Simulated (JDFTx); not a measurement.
**Run report: BaH$_{2}$, geometry relaxation (part 3 of 3)**

Continued. System: BaH$_{2}$ (6 atoms in the cell). Method: Kohn-Sham DFT of a periodic cell, LDA, PseudoDojo-SR-LDA-0.4.1-standard, no spin polarisation (JDFTx 1.7.0 (patched build)); cutoff 1006.82 eV, 7×7×5 k-mesh, fermi-dirac of 0.05 eV. The structure derives from a Materials Project entry.

Geometry of the input (Å; fractional positions):
```
4.4620  0.0000  0.0000
-2.2310  3.8642  0.0000
0.0000  0.0000  6.0553
Ba 0.3333  0.6667  0.2500
Ba 0.6667  0.3333  0.7500
H  0.0000  0.0000  0.0000
H  0.0000  0.0000  0.5000
H  0.6667  0.3333  0.2500
H  0.3333  0.6667  0.7500
```

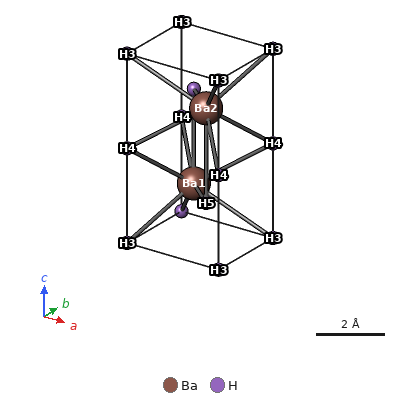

Fig. 1: The geometry at step 4 of the log (ball-and-stick view of the cell of the calculation, seen slightly off an axis; atoms are numbered from 1 in the order of the input).

**The program's output, continued**
```
Setting wave functions to eigenvectors of Hamiltonian
LatticeMinimize: 	Wolfe criterion not satisfied: alpha: 1  (E-E0)/|gdotd0|: 0.10293  gdotd/gdotd0: -1.19517 (taking cubic step)

-------- Electronic minimization -----------
Will mix electronic density at each iteration.
	FillingsUpdate:  mu: +0.291146248  nElectrons: 24.000000
	FillingsUpdate:  mu: +0.290929651  nElectrons: 24.000000
SCF: Cycle:  0   F: -54.059437019013288   dF: -7.619e-07   |Residual|: 1.917e-04   |deigs|: 3.265e-06
	FillingsUpdate:  mu: +0.290919101  nElectrons: 24.000000
SCF: Cycle:  1   F: -54.059437055731919   dF: -3.672e-08   |Residual|: 9.328e-05   |deigs|: 1.608e-05
	FillingsUpdate:  mu: +0.290909388  nElectrons: 24.000000
SCF: Cycle:  2   F: -54.059437065865865   dF: -1.013e-08   |Residual|: 1.881e-05   |deigs|: 1.671e-05
	FillingsUpdate:  mu: +0.290910320  nElectrons: 24.000000
SCF: Cycle:  3   F: -54.059437066131814   dF: -2.659e-10   |Residual|: 1.053e-05   |deigs|: 2.784e-06
	FillingsUpdate:  mu: +0.290910858  nElectrons: 24.000000
SCF: Cycle:  4   F: -54.059437066208353   dF: -7.654e-11   |Residual|: 2.540e-06   |deigs|: 2.463e-06
SCF: Converged (|Delta E|<1.000000e-09 for 2 iters).

Setting wave functions to eigenvectors of Hamiltonian
# Lattice vectors:
R =
[      8.23797     -4.11898            0  ]
[  2.52228e-12      7.13429            0  ]
[            0            0      10.8071  ]
unit cell volume = 635.155

# Strain tensor in Cartesian coordinates:
[   -0.0230118  2.99201e-13            0  ]
[  2.99132e-13   -0.0230118            0  ]
[            0            0   -0.0555591  ]

# Stress tensor in Cartesian coordinates [Eh/a0^3]:
[  6.92507e-09            0            0  ]
[            0  6.92507e-09            0  ]
[            0            0 -1.25344e-07  ]

# Ionic positions in lattice coordinates:
ion Ba   0.333333333333333   0.666666666666667   0.250000000000000 1
ion Ba   0.666666666666667   0.333333333333333   0.750000000000000 1
ion H  -0.000000000000000   0.000000000000000   0.000000000000000 1
ion H  -0.000000000000000  -0.000000000000000   0.500000000000000 1
ion H   0.666666666666667   0.333333333333333   0.250000000000000 1
ion H   0.333333333333333   0.666666666666667   0.750000000000000 1

# Forces in Cartesian coordinates:
force Ba   0.000000000000000  -0.000000000000000   0.000000000000000 1
force Ba   0.000000000000000   0.000000000000000   0.000000000000000 1
force H   0.000000000000000  -0.000000000000000   0.000000000000000 1
force H  -0.000000000000000  -0.000000000000000  -0.000000000000000 1
force H   0.000000000000000   0.000000000000000  -0.000000000000000 1
force H   0.000000000000000   0.000000000000000  -0.000000000000000 1

# Energy components:
   Eewald =      -46.8381476756533033
       EH =        5.8429976557269931
     Eloc =      -24.9073727344415552
      Enl =        6.6701103705517202
      Exc =      -14.7326287429278135
 Exc_core =        4.6944262401794639
       KE =       15.2111778204157737
-------------------------------------
     Etot =      -54.0594370661487176
       TS =        0.0000000000596334
-------------------------------------
        F =      -54.0594370662083534

LatticeMinimize: Iter:   6  F: -54.059437066208353  |grad|_K:  8.974e-06  alpha:  4.519e-01  linmin:  3.988e-02

#--- Lowdin population analysis ---
# oxidation-state Ba +1.564 +1.564
# oxidation-state H -0.625 -0.625 -0.661 -0.661

-------- Electronic minimization -----------
Will mix electronic density at each iteration.
	FillingsUpdate:  mu: +0.290910858  nElectrons: 24.000000
	FillingsUpdate:  mu: +0.290901636  nElectrons: 24.000000
SCF: Cycle:  0   F: -54.059437066460994   dF: -1.351e-09   |Residual|: 1.365e-06   |deigs|: 2.042e-06
	FillingsUpdate:  mu: +0.290901643  nElectrons: 24.000000
SCF: Cycle:  1   F: -54.059437067892141   dF: -1.431e-09   |Residual|: 4.485e-06   |deigs|: 2.549e-06
	FillingsUpdate:  mu: +0.290901649  nElectrons: 24.000000
[... 2 further cycles ...]
SCF: Cycle:  4   F: -54.059437067906558   dF: -3.837e-13   |Residual|: 5.203e-06   |deigs|: 1.799e-05
	FillingsUpdate:  mu: +0.290901336  nElectrons: 24.000000
SCF: Cycle:  5   F: -54.059437067920491   dF: -1.393e-11   |Residual|: 4.731e-06   |deigs|: 1.987e-05
SCF: Converged (|Delta E|<1.000000e-09 for 2 iters).

Setting wave functions to eigenvectors of Hamiltonian
# Lattice vectors:
R =
[      8.23796     -4.11898            0  ]
[  2.52245e-12      7.13428            0  ]
[            0            0      10.8074  ]
unit cell volume = 635.171

# Strain tensor in Cartesian coordinates:
[   -0.0230135  2.99163e-13            0  ]
[  2.99151e-13   -0.0230135            0  ]
[            0            0   -0.0555328  ]

# Stress tensor in Cartesian coordinates [Eh/a0^3]:
[  1.75362e-08            0            0  ]
[            0  1.75362e-08            0  ]
[            0            0 -5.02622e-08  ]

# Ionic positions in lattice coordinates:
ion Ba   0.333333333333333   0.666666666666667   0.250000000000000 1
ion Ba   0.666666666666667   0.333333333333333   0.750000000000000 1
ion H  -0.000000000000000   0.000000000000000   0.000000000000000 1
ion H  -0.000000000000000  -0.000000000000000   0.500000000000000 1
ion H   0.666666666666667   0.333333333333333   0.250000000000000 1
ion H   0.333333333333333   0.666666666666667   0.750000000000000 1

# Forces in Cartesian coordinates:
force Ba  -0.000000000000000   0.000000000000000  -0.000000000000000 1
force Ba  -0.000000000000000  -0.000000000000000  -0.000000000000000 1
force H   0.000000000000000  -0.000000000000000  -0.000000000000000 1
force H   0.000000000000000   0.000000000000000   0.000000000000000 1
force H   0.000000000000000  -0.000000000000000   0.000000000000000 1
force H   0.000000000000000  -0.000000000000000   0.000000000000000 1

# Energy components:
   Eewald =      -46.8377853389654959
       EH =        5.8431354038511243
     Eloc =      -24.9078593295906430
      Enl =        6.6701129876549619
      Exc =      -14.7326117876700575
 Exc_core =        4.6944262401509160
       KE =       15.2111447567084177
-------------------------------------
     Etot =      -54.0594370678607703
       TS =        0.0000000000597218
-------------------------------------
        F =      -54.0594370679204914

LatticeMinimize: Iter:   7  F: -54.059437067920491  |grad|_K:  4.001e-06  alpha:  1.000e+00  linmin: -9.313e-01
LatticeMinimize: Converged (|Delta F|<1.000000e-06 for 2 iters).

#--- Lowdin population analysis ---
# oxidation-state Ba +1.564 +1.564
# oxidation-state H -0.625 -0.625 -0.661 -0.661

Dumping 'run.eigStats' ...
	eMin: -0.732205 at state 0 ( [ +0.000000 +0.000000 +0.000000 ] spin 0 )
	HOMO: +0.259528 at state 1 ( [ +0.000000 +0.000000 +0.200000 ] spin 0 )
	mu  : +0.290901
	LUMO: +0.325318 at state 23 ( [ +0.285714 +0.285714 +0.400000 ] spin 0 )
	eMax: +0.493565 at state 22 ( [ +0.285714 +0.285714 +0.200000 ] spin 0 )
	HOMO-LUMO gap: +0.065790
	Optical gap  : +0.088167 at state 1 ( [ +0.000000 +0.000000 +0.200000 ] spin 0 )
Done!
```

**Trajectory as extended XYZ (Å, eV, eV/Å), 8 frames, from step=0 to step=7**
```
6
Lattice="4.4620 0.0000 0.0000 -2.2310 3.8642 0.0000 0.0000 0.0000 6.0553" Properties=species:S:1:pos:R:3:forces:R:3 step=0 energy=-1470.91983
Ba    0.0000    2.5762    1.5138    0.0000   0.0000   0.0000
Ba    2.2310    1.2881    4.5415    0.0000   0.0000   0.0000
H     0.0000    0.0000    0.0000    0.0000   0.0000   0.0000
H     0.0000    0.0000    3.0276    0.0000   0.0000   0.0000
H     2.2310    1.2881    1.5138    0.0000   0.0000   0.0000
H     0.0000    2.5762    4.5415    0.0000   0.0000   0.0000
6
Lattice="4.4316 0.0000 0.0000 -2.2158 3.8379 0.0000 0.0000 0.0000 6.0146" Properties=species:S:1:pos:R:3:forces:R:3 step=1 energy=-1470.95819
Ba    0.0000    2.5586    1.5037    0.0000   0.0000   0.0000
Ba    2.2158    1.2793    4.5110    0.0000   0.0000   0.0000
H     0.0000    0.0000    0.0000    0.0000   0.0000   0.0000
H     0.0000    0.0000    3.0073    0.0000   0.0000   0.0000
H     2.2158    1.2793    1.5037    0.0000   0.0000   0.0000
H     0.0000    2.5586    4.5110    0.0000   0.0000   0.0000
6
Lattice="4.3285 0.0000 0.0000 -2.1642 3.7486 0.0000 0.0000 0.0000 5.8557" Properties=species:S:1:pos:R:3:forces:R:3 step=2 energy=-1471.02178
Ba    0.0000    2.4990    1.4639    0.0000   0.0000   0.0000
Ba    2.1642    1.2495    4.3918    0.0000   0.0000   0.0000
H     0.0000    0.0000    0.0000    0.0000   0.0000   0.0000
H     0.0000    0.0000    2.9279    0.0000   0.0000   0.0000
H     2.1642    1.2495    1.4639    0.0000   0.0000   0.0000
H     0.0000    2.4990    4.3918    0.0000   0.0000   0.0000
6
Lattice="4.3485 0.0000 0.0000 -2.1743 3.7659 0.0000 0.0000 0.0000 5.8031" Properties=species:S:1:pos:R:3:forces:R:3 step=3 energy=-1471.02868
Ba    0.0000    2.5106    1.4508    0.0000   0.0000   0.0000
Ba    2.1742    1.2553    4.3523    0.0000   0.0000   0.0000
H     0.0000    0.0000    0.0000    0.0000   0.0000   0.0000
H     0.0000    0.0000    2.9016    0.0000   0.0000   0.0000
H     2.1742    1.2553    1.4508    0.0000   0.0000   0.0000
H     0.0000    2.5106    4.3523    0.0000   0.0000   0.0000
6
Lattice="4.3551 0.0000 0.0000 -2.1776 3.7717 0.0000 0.0000 0.0000 5.7434" Properties=species:S:1:pos:R:3:forces:R:3 step=4 energy=-1471.03190
Ba    0.0000    2.5144    1.4359    0.0000   0.0000   0.0000
Ba    2.1776    1.2572    4.3076    0.0000   0.0000   0.0000
H     0.0000    0.0000    0.0000    0.0000   0.0000   0.0000
H     0.0000    0.0000    2.8717    0.0000   0.0000   0.0000
H     2.1776    1.2572    1.4359    0.0000   0.0000   0.0000
H     0.0000    2.5144    4.3076    0.0000   0.0000   0.0000
6
Lattice="4.3604 0.0000 0.0000 -2.1802 3.7762 0.0000 0.0000 0.0000 5.7191" Properties=species:S:1:pos:R:3:forces:R:3 step=5 energy=-1471.03222
Ba    0.0000    2.5175    1.4298    0.0000   0.0000   0.0000
Ba    2.1802    1.2587    4.2893    0.0000   0.0000   0.0000
H     0.0000    0.0000    0.0000    0.0000   0.0000   0.0000
H     0.0000    0.0000    2.8595    0.0000   0.0000   0.0000
H     2.1802    1.2587    1.4298    0.0000   0.0000   0.0000
H     0.0000    2.5175    4.2893    0.0000   0.0000   0.0000
6
Lattice="4.3593 0.0000 0.0000 -2.1797 3.7753 0.0000 0.0000 0.0000 5.7189" Properties=species:S:1:pos:R:3:forces:R:3 step=6 energy=-1471.03222
Ba    0.0000    2.5169    1.4297    0.0000   0.0000   0.0000
Ba    2.1797    1.2584    4.2892    0.0000   0.0000   0.0000
H     0.0000    0.0000    0.0000    0.0000   0.0000   0.0000
H     0.0000    0.0000    2.8594    0.0000   0.0000   0.0000
H     2.1797    1.2584    1.4297    0.0000   0.0000   0.0000
H     0.0000    2.5169    4.2892    0.0000   0.0000   0.0000
6
Lattice="4.3593 0.0000 0.0000 -2.1797 3.7753 0.0000 0.0000 0.0000 5.7190" Properties=species:S:1:pos:R:3:forces:R:3 step=7 energy=-1471.03222
Ba    0.0000    2.5169    1.4298    0.0000   0.0000   0.0000
Ba    2.1797    1.2584    4.2893    0.0000   0.0000   0.0000
H     0.0000    0.0000    0.0000    0.0000   0.0000   0.0000
H     0.0000    0.0000    2.8595    0.0000   0.0000   0.0000
H     2.1797    1.2584    1.4298    0.0000   0.0000   0.0000
H     0.0000    2.5169    4.2893    0.0000   0.0000   0.0000
```

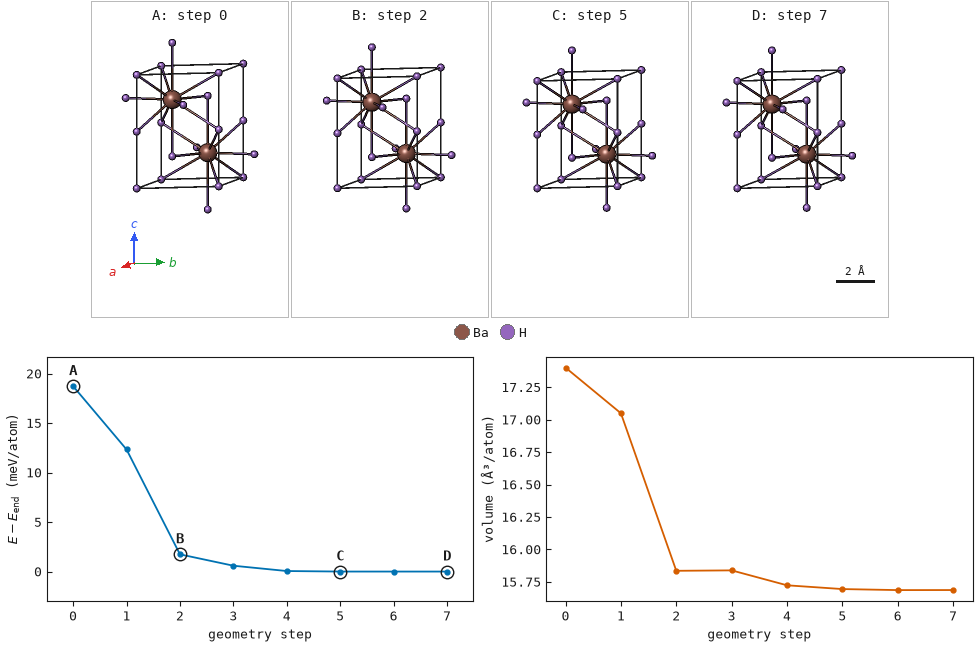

Fig. 2: Frames of the relaxation (ball-and-stick view of the cell of the calculation, with bonded neighbours outside it, seen slightly off an axis) above the curves, on which the letters mark them (steps are counted from 0).

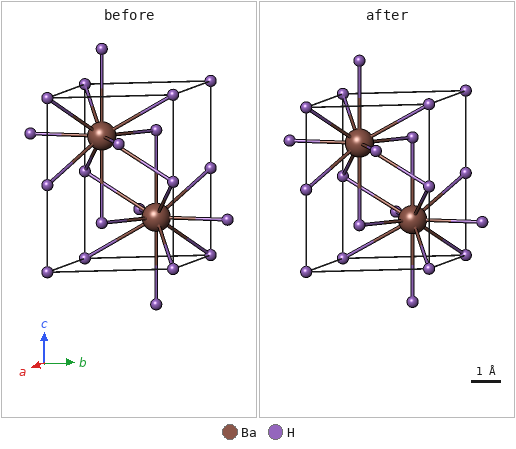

Fig. 3: Before (left) and after (right) the relaxation, at one scale (ball-and-stick view of the cell of the calculation, with bonded neighbours outside it, seen slightly off an axis). No atom moves by more than 0.005 Å relative to the cell. Cell: a = b 4.462 → 4.359 Å (−2.3 %), c 6.055 → 5.719 Å (−5.6 %). Volume −9.8 %. Among the contacts that change: Ba1–H6 3.028 → 2.860 Å, Ba1–H3 2.988 → 2.895 Å, Ba1–H5 2.576 → 2.517 Å. The space group stays P6_3/mmc (No. 194). After 7 geometry steps the energy has fallen by 18.7 meV per atom. All forces vanish by symmetry, so only the cell relaxes. (Atoms are counted from 1 in the order of the input.)

**Summary**

| quantity | value |
| --- | --- |
| outcome | converged |
| space group (tolerance 0.01 Å) | P6₃/mmc (194) |
| electrons treated | 24 |
| free energy | −1471.0322 eV |
| gap on the k-point mesh | 1.79 eV |
| pressure | 0.00 GPa |
| final volume | 94.12 Å³ |
| largest force (length of the vector) at the end | under 0.001 eV/Å |
| final cell | a = 4.359 Å, b = 4.359 Å, c = 5.719 Å, α = 90.00°, β = 90.00°, γ = 120.00° |
| hardware | 2 threads of Arm Neoverse V1, 24 GiB of memory available, shared host |
